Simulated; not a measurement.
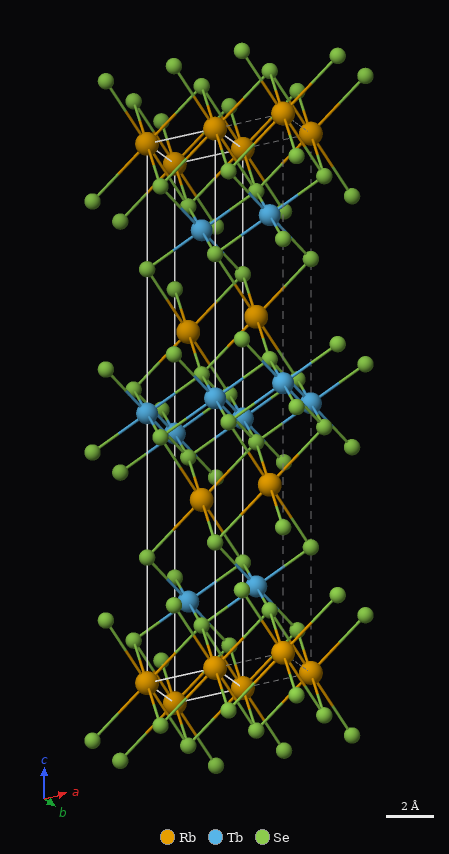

Ball-and-stick representation of a periodic structure, projected from a general direction. The solid box is one conventional unit cell, and 2×1×1 cells are shown. A few atoms beyond the faces are included.

Cell dimensions are a = 4.220 Å, b = 4.220 Å, c = 23.631 Å, α = 90.00°, β = 90.00°, γ = 120.00°.

The composition is RbTbSe2.

Q: Give the crystal system and centring.

A: Rhombohedral (trigonal R) lattice; the crystal system is trigonal.

Q: Determine the space group.

A: R-3m (No. 166), with Rb on 3a, Tb on 3b and Se on 6c.

Q: Identify the structure type.

A: Α-NaFeO₂ type.

Q: Give the coordination environment of Tb.

A: Each Tb has six Se in an octahedral arrangement at about 2.9 Å.

It goes back to a measured structure from the Crystallography Open Database. Earlier steps of the study may have refined or changed the cell and positions. It was set up as input for a calculation with the program.

Cost: the run behind this (4 atoms in its input) lasted 1.7 s of wall time on one thread (processor not recorded). The program was a development build.
